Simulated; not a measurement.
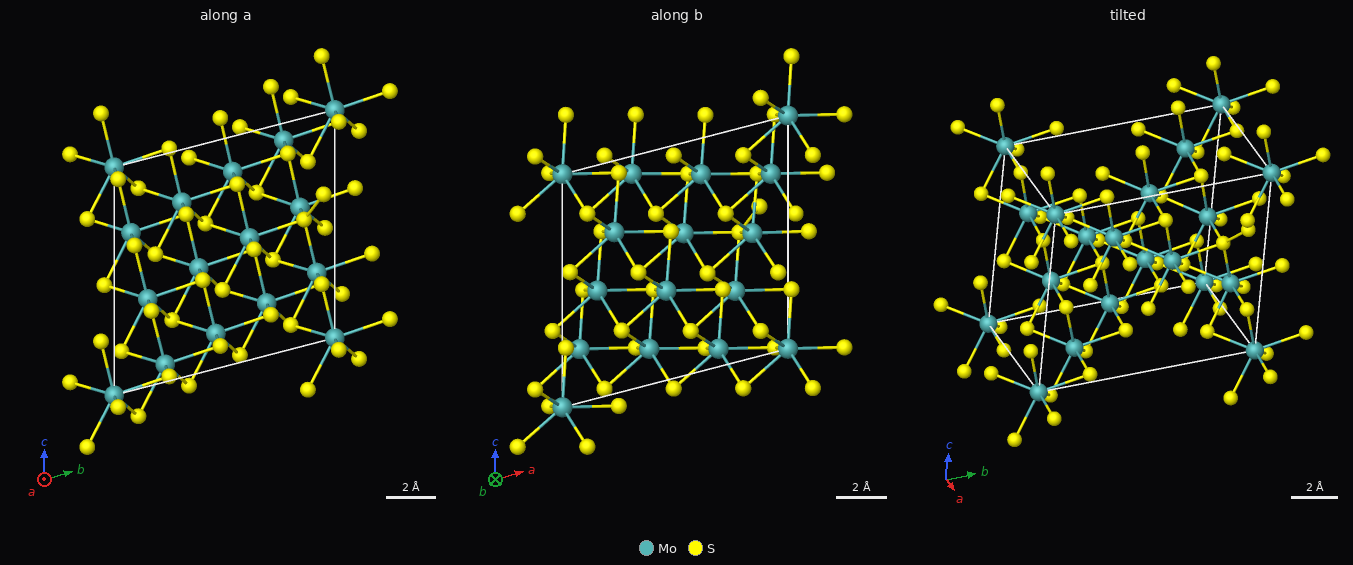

This ball-and-stick model is shown along the a axis, along the b axis and slightly off an axis. Thin lines show the simulation cell, with boundary atoms drawn in all their periodic places. Some atoms of the next cells are drawn as well.

The composition is Mo$_{13}$S$_{27}$.

> Give the coordination environment of Mo.

Each Mo has six S in a trigonal prismatic arrangement at about 2.4 Å. Some metal-metal contacts may not be counted.

> Does the bonding give isolated units, chains, sheets or a framework?

The contacts within bonding distance build Mo13S27 layers parallel to (111).

The model was built from a structure listed in the Materials Project, repeated into a supercell with a point defect put in. The atoms were relaxed in a fixed cell with DFT PBE, scalar-relativistic, plane waves, PAW.

Time and hardware: the PBE relaxation behind this (40 atoms in its input) needed 3.4 min of wall time on 4 threads of Intel Xeon 6975P-C (Granite Rapids), with a peak memory of 3.8 GiB. The host was shared, and the program was a development build.
